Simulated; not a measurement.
# Calculations on SnSe2

### Relaxation

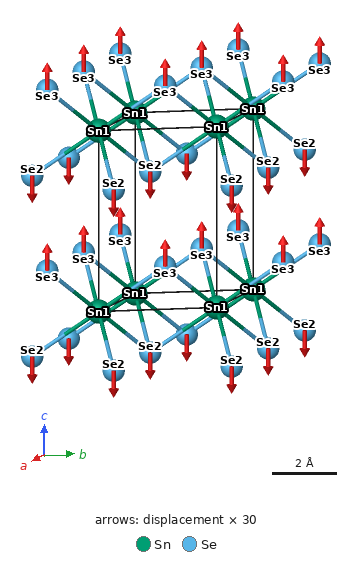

This is a relaxation of solid SnSe2 (set up in P-3m1). The starting structure is drawn; red arrows show the displacements, 30 times their true length.

The picture is a ball-and-stick view of the cell of the calculation, seen slightly off an axis.

Case: strain along c alone, the other axes held, atoms relaxed: -6.0 %.

Theory: DFT PBEsol, scalar-relativistic, plane waves, PAW.

Input file:
```yaml
crystal:
  lattice:
    - [3.8174487349, 0.0, 0.0]
    - [-1.9087243674, 3.306007582, 0.0]
    - [0.0, 0.0, 5.7853952948]
  atoms:
    - { symbol: Sn, position: [0.0, 0.0, 0.0] }
    - { symbol: Se, position: [0.6666666667, 0.3333333333, 0.7321709265] }
    - { symbol: Se, position: [0.3333333333, 0.6666666667, 0.2678290735] }
basis:
  ecutwfc: 420
kpoints:
  mp_grid: { grid: [12, 12, 6] }
hamiltonian:
  xc: pbesol
scf:
  occupations: { method: gaussian, width: 0.02 }
output:
  forces: true
  stress: true
  eigenvalues: true
relax:
  adjacent_minimum: "off"
  f_tol: 0.008
  max_steps: 40
```

Command:
```bash
dft run input.yaml --threads 1 --pin off --max-ram 2560MiB --backend cpu --events-out ev --progress --plain --runs-dir out
```

Describe the change and its energy.

Answer. The energy falls by 8.1 meV per cell of the calculation in 2 accepted moves (4 points after the start). The largest force component goes from 0.28 to 0.0021 eV/Å. The line search rejected the trial step at point 1 of the run, counted from 0. 1 step only repeated the SCF at the same geometry. The largest moves, 0.029 Å, are those of Se2 and Se3. Se3 goes along +c. Sn stays in place. The cell doesn't change. Near-neighbour distances that change, for instance: Sn1–Se2 2.694 → 2.711 Å. The space group stays P-3m1 (No. 164). Cost: 21 s on 1 thread of Intel(R) Xeon(R) 6975P-C (Granite Rapids) (shared host), peak memory 0.5 GiB.

Limits of the set-up: without a dispersion correction the spacing of layers or molecules that only dispersion holds together is unreliable.

### Relaxation

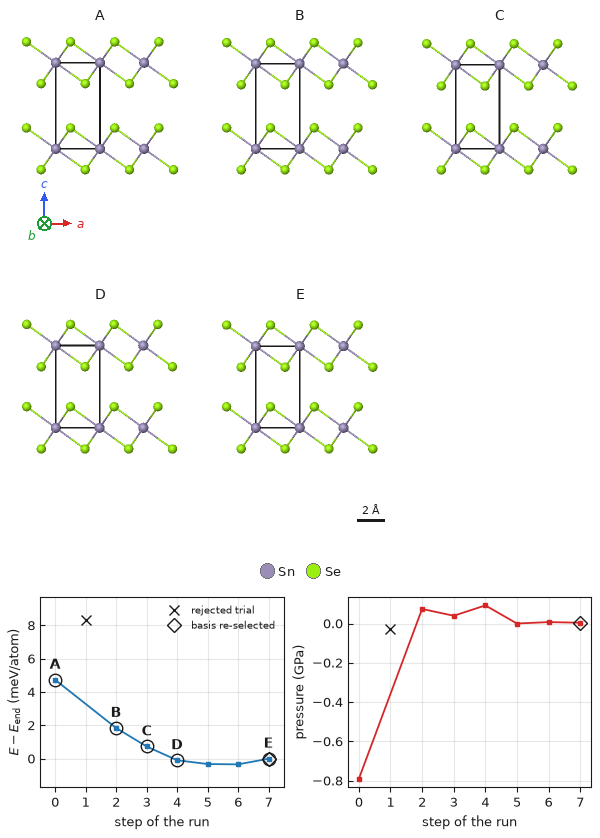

Frames of a relaxation of solid SnSe$_{2}$ (set up in P-3m1), marked on the history of the run. A ball-and-stick model of the cell of the calculation, repeated 2 × 1 × 1 with one cell outlined, seen along the b axis.

These are results of DFT PBEsol, scalar-relativistic, plane waves, PAW, not measurements. Settings: plane-wave cutoff 420 eV; k-point mesh 12 × 12 × 4; occupations gaussian; smearing width 0.02 eV; no spin polarisation; cell and atoms relaxed; force threshold 0.005 eV/Å; at most 80 steps.

What happens along the run?

Answer. The largest moves relative to the cell, 0.092 Å, are those of Se atoms. Sn stays in place. Cell: a = b 3.842 → 3.817 Å (−0.6 %), c 6.486 → 6.155 Å (−5.1 %). Volume −6.3 %. Near-neighbour distances that change, for instance: Se–Sn 2.721 → 2.716 Å. The space group stays P-3m1 (No. 164). Over 5 accepted moves (7 points after the start) the energy falls by 4.7 meV per atom. The largest force component goes from 0.045 to 0.0028 eV/Å. The pressure goes from −0.79 to 0.00 GPa. The line search rejected the trial step at point 1 of the run, counted from 0. The SCF was repeated once at an unchanged geometry on a basis and grid sized afresh for the cell, which shifted the energy by 0.3 meV per atom at most. Energy changes below include the shifts from bases selected anew. From step 0 to 2: Se atoms move most (0.03 Å), volume −2.8 %, energy −2.9 meV per atom. From step 2 to 3: Se atoms move most (0.03 Å), volume −1.7 %, energy −1.1 meV per atom. From step 3 to 4: Se atoms move most (0.03 Å), volume −1.8 %, energy −0.8 meV per atom. From step 4 to 7: energy +0.1 meV per atom.

```
step  E − E(0), meV/atom  largest force component, eV/Å  pressure, GPa  volume, Å³/atom                      note
   0                0.00                         0.0449          -0.79           27.636                          
   1                3.60                         0.3025          -0.03           26.035                  rejected
   2               -2.89                         0.0647           0.07           26.851                          
   3               -4.00                         0.0084           0.04           26.398                          
   4               -4.83                         0.0307           0.09           25.912                          
   5               -5.06                         0.0210           0.00           25.847                          
   6               -5.07                         0.0022           0.01           25.892                          
   7               -4.73                         0.0028           0.00           25.892  same geometry, new basis
```

Limits of the set-up: without a dispersion correction the spacing of layers or molecules that only dispersion holds together is unreliable.

### A change

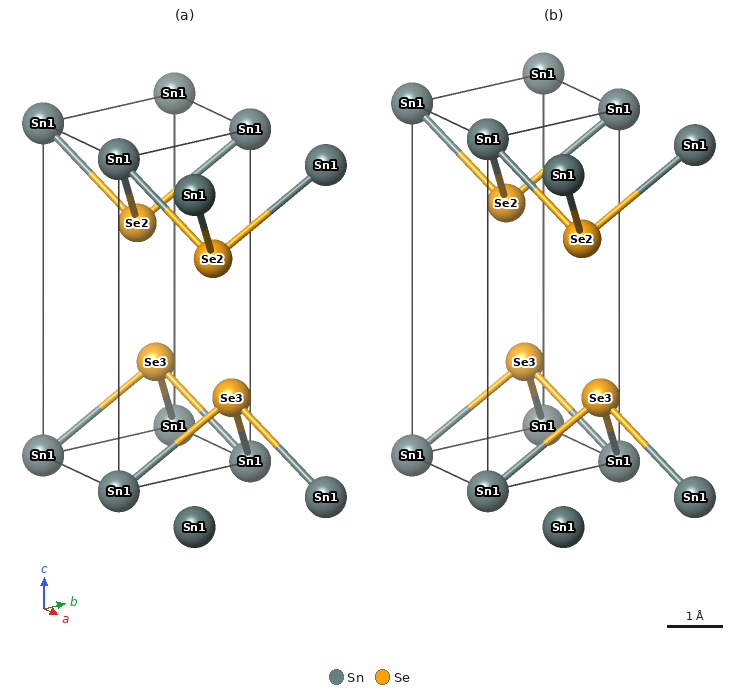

Left: a crystal of SnSe$_{2}$ (set up in P-3m1). Right: the same structure after one change, at the same scale. The picture is a ball-and-stick view of the cell of the calculation, repeated 2 × 1 × 1 with one cell outlined, seen slightly off an axis.

The calculation used DFT PBEsol, scalar-relativistic, plane waves, PAW. Settings: plane-wave cutoff 420 eV; k-point mesh 12 × 12 × 6; occupations gaussian; smearing width 0.02 eV; no spin polarisation.

> What distinguishes the right structure from the left one?

Strain along c alone, +6.0 %, is applied. The other axes are held and the atoms relaxed.

> And its effect?

Energy change: +3.4 meV per atom. Pressure: 0.0 GPa before, −0.5 GPa after. The principal stresses (compression positive) are −0.6 GPa along c and −0.4 GPa across it. The drawn cell changes as follows: a = b unchanged at 3.817 Å, c 6.155 → 6.524 Å (+6.0 %); the volume changes by +6.0 %. The largest moves relative to the cell, 0.094 Å, are those of Se2 and Se3. Se2 goes along +c. Sn stays in place. The space group stays P-3m1 (No. 164).

Limits of the set-up: without a dispersion correction the spacing of layers or molecules that only dispersion holds together is unreliable.

### Series

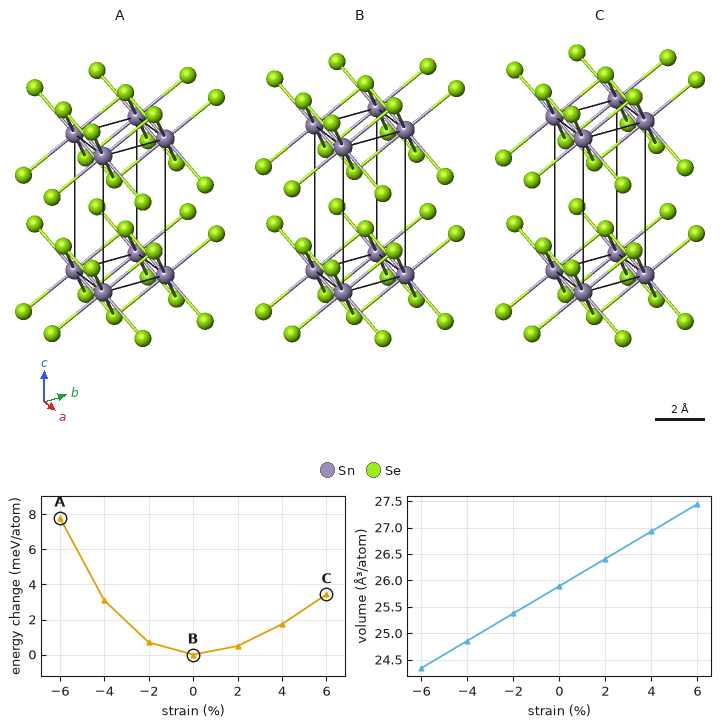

Members of a series of calculations on crystalline SnSe₂ (set up in P-3m1), marked on the first curve. The picture is a ball-and-stick view of the cell of the calculation, seen slightly off an axis.

Computed with an electronic-structure code, DFT PBEsol, scalar-relativistic, plane waves, PAW. (plane-wave cutoff 420 eV; k-point mesh 12 × 12 × 6; occupations gaussian; smearing width 0.02 eV; no spin polarisation)

> Which kind of strain is it, and how does the structure respond?

Strain along c alone, the other axes held, atoms relaxed. A (strain −6.0 %): energy change 7.8 meV/atom, volume 24.34 Å³ per atom. B (strain 0.0 %): energy change 0.0 meV/atom, volume 25.89 Å³ per atom. C (strain 6.0 %): energy change 3.4 meV/atom, volume 27.45 Å³ per atom. The rest compares A with C. Cell: a = b unchanged at 3.817 Å, c 5.785 → 6.524 Å (+12.8 %). Volume +12.8 %. Some distances before and after: Se–Sn 2.711 → 2.717 Å.

Limits of the set-up: without a dispersion correction the spacing of layers or molecules that only dispersion holds together is unreliable.
